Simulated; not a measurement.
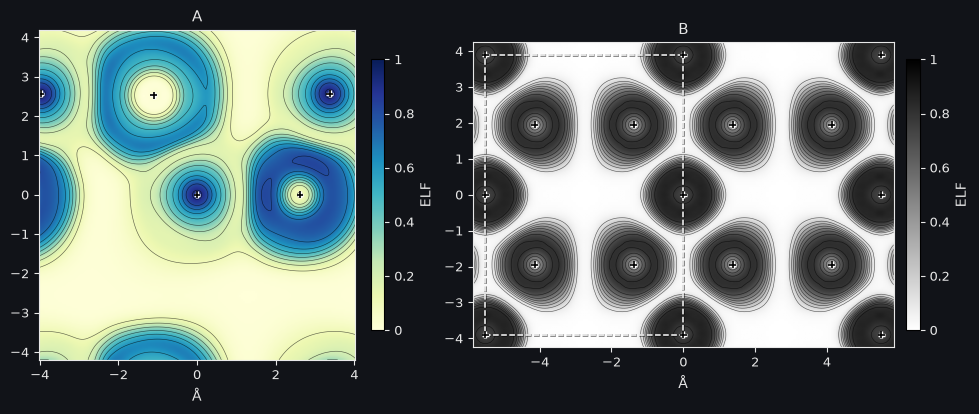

The electron localisation function of 2 systems, each on a plane through atoms (crosses mark nuclei in the plane).

Computed with DFT PBE, scalar-relativistic, plane waves, PAW.

System 1: CaF$_{2}$, the (011) plane of the conventional cell. Space group Fm-3m.

```cif
data_structure
_symmetry_space_group_name_H-M 'P 1'
_symmetry_Int_Tables_number 1
_cell_length_a 5.5104
_cell_length_b 5.5104
_cell_length_c 5.5104
_cell_angle_alpha 90.000
_cell_angle_beta 90.000
_cell_angle_gamma 90.000
_cell_volume 167.32
loop_
_atom_site_label
_atom_site_type_symbol
_atom_site_fract_x
_atom_site_fract_y
_atom_site_fract_z
_atom_site_occupancy
Ca1 Ca 0.00000 0.00000 0.00000 1
Ca2 Ca 0.50000 0.50000 0.00000 1
Ca3 Ca 0.50000 0.00000 0.50000 1
Ca4 Ca 0.00000 0.50000 0.50000 1
F1 F 0.25000 0.25000 0.25000 1
F2 F 0.75000 0.75000 0.25000 1
F3 F 0.75000 0.25000 0.75000 1
F4 F 0.25000 0.75000 0.75000 1
F5 F 0.75000 0.25000 0.25000 1
F6 F 0.25000 0.75000 0.25000 1
F7 F 0.25000 0.25000 0.75000 1
F8 F 0.75000 0.75000 0.75000 1
```

System 2: Cd$_{2}$TeSe, the (110) plane of the conventional cell. Space group P1; a structure from a database of computed crystals, not necessarily the ambient phase; changed on purpose from its base cell (all atoms moved at random, cell strained at random); not relaxed (largest force 0.3 eV/Å).

```xyz
4
Lattice="2.2131 -3.8534 0.0119 -4.4616 -0.0204 0.0040 0.0065 0.0262 -7.3476" Properties=species:S:1:pos:R:3 pbc="T T T"
Cd   -0.0093   -2.5772   -3.8183
Cd   -4.4451   -0.0036   -7.2049
Te   -2.2583   -3.8334   -2.7211
Se   -0.0032   -2.5595   -6.4381
```

Match each panel to its system.

Answer. Panel A is system 2, Cd$_{2}$TeSe: the plane holds Cd, Te and Se. Cd–Se (2.62 Å): the ELF is about 0.40 at the midpoint. Panel B is system 1, CaF$_{2}$: the plane holds Ca and F. Ca–F (2.39 Å): the ELF is about 0.05 at the midpoint (a closed-shell, largely ionic contact).

Wall time of the runs: PBE cell relaxation (3 atoms), 2.6 s on 4 threads of Arm Neoverse V1; PBE single point (4 atoms), 2.9 min on one thread (processor not recorded). Launch command of the longer: `dft run input.yaml --threads 1 --pin off --max-ram 1331MiB --backend cpu --events-out ev --progress --plain --runs-dir out`. The times give a sense of scale, and aren't a controlled comparison. Some hosts were shared, so the times are rough. The program was a development build.
